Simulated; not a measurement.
**Energy of Mo along a strain of the cell**

System: Mo (C2/m, 1 atom in the cell).
Method: DFT r2SCAN, scalar-relativistic, plane waves, PAW, no spin polarisation.

The 6 runs differ only in the geometry, by a strain of the cell at fixed fractional positions. Against run 3, the strain is εyy = −0.03 η, εyz = η and εzz = −0.03 η. The structure derives from a Materials Project entry.

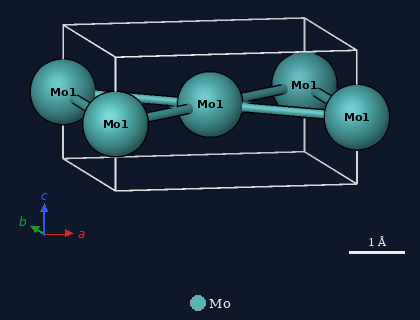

Figure 1. The structure of run 3 (ball-and-stick view of the cell 2 times as large as that of the calculation, set on its symmetry axes, seen slightly off an axis; atoms are numbered from 1 in the order of the input).

### Input of run 3
```yaml
crystal:
  lattice:
    - [2.7488179333, 0.0, 0.0]
    - [-1.3744089666, 2.3805461606, 0.0668933471]
    - [0.0, 0.0712026053, 2.5339005437]
  atoms:
    - { symbol: Mo, position: [0.0, 0.0, 0.5] }
basis:
  ecutwfc: 500
kpoints:
  mp_grid: { grid: [24, 24, 24] }
hamiltonian:
  xc: r2scan
scf:
  occupations: { method: gaussian, width: 0.15 }
output:
  forces: true
  stress: true
  eigenvalues: true
```

Command:
```bash
dft run input.yaml --threads 1 --pin off --max-ram 2560MiB --backend cpu --events-out ev --progress --plain --runs-dir out
```

Lattice vectors (Å) and fractional positions of run 3:
```
   2.748818    0.000000    0.000000
  -1.374409    2.380546    0.066893
   0.000000    0.071203    2.533901
Mo -0.000000  0.000000  0.500000
```

Run 5 differs from it as follows:
```diff
-    - [-1.3744089666, 2.3805461606, 0.0668933471]
-    - [0.0, 0.0712026053, 2.5339005437]
+    - [-1.3744089666, 2.3805461606, 0.1339057215]
+    - [0.0, 0.1425319056, 2.5339005437]
```

### Results, with one run withheld

| run | strain parameter η (%) | free energy per atom, from the lowest run given (meV) | pressure (GPa) |
| --- | --- | --- | --- |
| 1 | −6.5652 | 60.13 | −0.15 |
| 2 | −0.9357 | 82.13 | −0.16 |
| 3 | 0.0000 | 72.99 | −0.16 |
| 4 | 1.8765 | 43.68 | −0.15 |
| 5 | 2.8172 | ? | ? |
| 6 | 3.7530 | 0.00 | −0.18 |

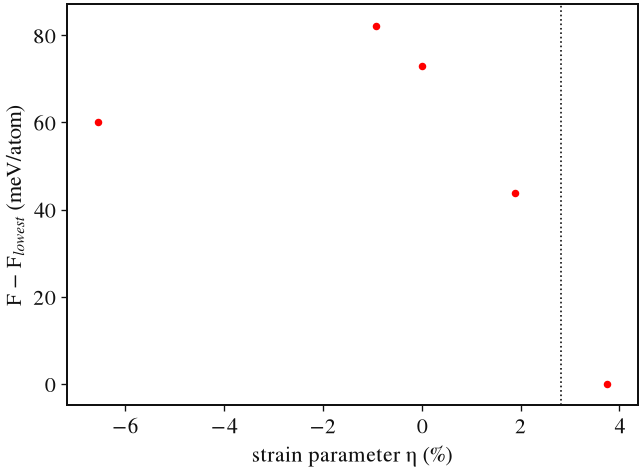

Figure 2. Free energy per atom of the runs given; the dotted line marks run 5.

Fit the runs given and predict run 5.

A cubic polynomial in the coordinate, fitted to the 5 runs given, misses them by at most 0.02 meV per atom. With x = η + 0.3743, it reads F = 77.074 − 10.192 x − 2.0685 x² + 0.0032075 x³ (meV per atom). At run 5 it gives 23.58 meV per atom, and the run itself gives 23.53. The fit has no minimum inside this range.

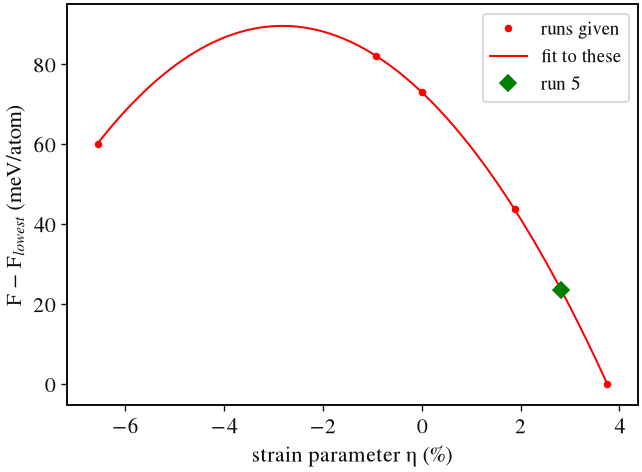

Figure 3. The fit and the withheld run.

### Output, shortened to warnings, some set-up lines, iterations and results (run 5)
```
Basis set: ecut = 500 eV, 407 PW (Γ), exchange–correlation on 96×96×80 points (64 copies of the dense FFT grid, shifted against one another)
Symmetry: 4 space group operations
k-points: 3614 of 13824
Initial density: superposition of atomic densities (neutral atoms: chi_scale 0, normalization atom), corrected by the library's trained network
[...]
SCF iter   1: F=—  HF=-4966.732072 eV  |F-HF|=—  |Δ(HF+E_count)|=         —  Δρ=1.23e-2  dr2=1.41e-2  dr2_τ=1.56e-2  ethr=1.77e-3  ⟨swp⟩=5.0  Hψ=243269  notcnv=0
SCF iter   2: F=—  HF=-4966.733089 eV  |F-HF|=—  |Δ(HF+E_count)|=   1.02e-3  Δρ=6.92e-3  dr2=3.80e-3  dr2_τ=1.90e-4  ethr=1.01e-4  ⟨swp⟩=1.4  Hψ=75205  notcnv=0
SCF iter   3: F=—  HF=-4966.733177 eV  |F-HF|=—  |Δ(HF+E_count)|=   8.73e-5  Δρ=6.65e-4  dr2=3.18e-5  dr2_τ=4.38e-6  ethr=2.72e-5  ⟨swp⟩=2.9  Hψ=64136  notcnv=0
SCF iter   4: F=—  HF=-4966.733205 eV  |F-HF|=—  |Δ(HF+E_count)|=   2.80e-5  Δρ=1.76e-4  dr2=4.09e-6  dr2_τ=1.11e-6  ethr=2.27e-7  ⟨swp⟩=2.0  Hψ=64151  notcnv=0
SCF iter   5: F=—  HF=-4966.733204 eV  |F-HF|=—  |Δ(HF+E_count)|=   9.10e-7  Δρ=4.76e-5  dr2=1.39e-7  dr2_τ=3.12e-8  ethr=2.92e-8  ⟨swp⟩=2.1  Hψ=56966  notcnv=0
SCF iter   6: F=-4966.733204 eV  HF=-4966.733204 eV  |F-HF|=1.41e-8  |Δ(HF+E_count)|=   1.18e-7  Δρ=1.64e-5  dr2=1.16e-8  dr2_τ=1.83e-9  ethr=7.14e-10  ⟨swp⟩=5.0  Hψ=179952  …
SCF 1 converged in 6 iterations: F = -4966.733204 eV  dr2 = 1.16e-8
SCF converged after 6 iterations
Free energy (F): -4966.733204 eV
Harris-Foulkes:  -4966.733204 eV  (|F-HF|=1.41e-8)
Internal energy: -4966.722867 eV  (E = F + TS)
E sigma→0 (E₀):  -4966.728035 eV
Entropy (-TS):   -0.010337 eV (-10.337 meV/atom)
Fermi energy:    19.684449 eV
--- Per-component energies (eV) ---
  E_band       = -84.012786
  E_kinetic    = 440.833855
  E_local      = -854.568470  (includes V_loc(G=0)·N_el)
  E_nonlocal   = 144.039780
  E_hartree    = 284.883786
  E_xc         = -178.057894
  E_vxc        = -255.752680  (∫ρ·V_xc dr)
  E_paw        = -3217.816495  (= ΣΔE_a)
  E_vpaw       = -145.385633  (= ΣTr[D̂ρ^β])
  E_aug_tail   = 0.000003  (compensation charges beyond the density's cutoff)
  E_vtau       = 17.052851  (kinetic-family band-sum trace: ∫τ·v_τ [+ j·A + Jᵃ·Aᵃ] dr)
  E_ewald      = -1585.816228
  E_core_change = -0.221204  (= ΣΔE_core)
  E_smearing   = -0.010337  (= −TS)
  E_closure    = -0.000000  (closes the sum)
  Σ components = -4966.733204   (vs F -4966.733204, Δ=0.00e0)
--- Forces (eV/Å), atoms counted from 1 ---
  atom   1  Mo    -0.00000000     0.00000000     0.00000000
  max |Σ_I F_I| component: 1.23e-32 eV/Å
--- Stress (GPa, compression-positive) ---
       -0.074956      -0.000000       0.000000
       -0.000000       0.183512      11.261472
        0.000000      11.261442      -0.582919
  P = ⅓ Tr σ = -0.1581 GPa (-1.581 kbar)
```

Cost: 6 timed runs behind this (r2SCAN single point) took 35 to 37 s of wall time each (median 36 s), on one thread of Intel Xeon 6975P-C (Granite Rapids). The hosts were shared, and the program was a development build.
